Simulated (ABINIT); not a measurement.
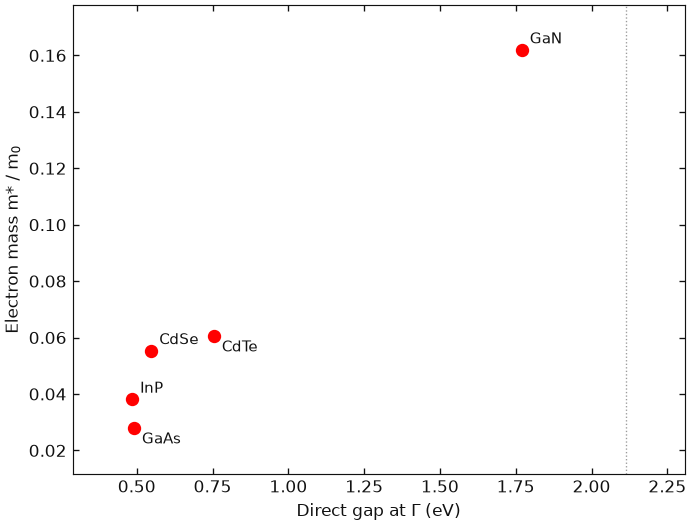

Electron mass at the conduction-band bottom at Γ (harmonic mean of the principal masses, from density-functional perturbation theory in ABINIT) against the direct gap on the same cell, functional and potentials, for zincblende compounds. No spin polarisation, no spin-orbit coupling; potentials: PseudoDojo NC SR LDA v0.4.1 standard, PseudoDojo NC SR PBE v0.4.1 standard and PseudoDojo NC SR PBEsol v0.4 stringent.

```csv
compound,functional,a (Å),gap at Γ (eV),m*/m0
InP,LDA,5.861,0.484,0.038
GaAs,LDA,5.600,0.490,0.0278
CdSe,PBE,6.141,0.547,0.055
CdTe,PBEsol,6.410,0.753,0.060
GaN,LDA,4.507,1.769,0.162
```

> ZnS (PBE, a = 5.404 Å) has a gap of 2.113 eV (dotted line). Estimate its electron mass.

The two-band k·p rule m0/m* = 1 + Ep/Eg turns each pair into an energy Ep: InP 12.2, GaAs 17.1, CdSe 9.3, CdTe 11.7 and GaN 9.2 eV, with a median of 11.7 eV. Ep varies from compound to compound, so the gap fixes the mass only roughly. With the median, m*/m0 = 1/(1 + 11.7/2.113) = 0.153. The run gives 0.171 (Ep = 10.2 eV), so the estimate is 11 % low.

This Ep is only what the two-band rule gives at this level of theory; tabulated Kane energies are larger. An understated gap makes such a mass too light. Spin-orbit coupling is left out, which matters for Te, In, Se and As. The usual form of CdSe is wurtzite, though both occur. The usual form of GaN is wurtzite.

Timing: 12 timed runs behind this (inputs of 2 atoms) took 9 s to 5.7 min of wall time each (median 43 s), on 1 to 4 threads or MPI ranks of various AMD EPYC, Arm Neoverse and Intel Xeon processors. For example: LDA single point (3 runs), 9 to 33 s each on one thread; PBE single point (2 runs), 35 to 43 s each on 1 to 4 threads or MPI ranks; PBEsol single point, 91 s on one thread. Each time covers all that its run computed. The hosts were shared, so the times are rough.
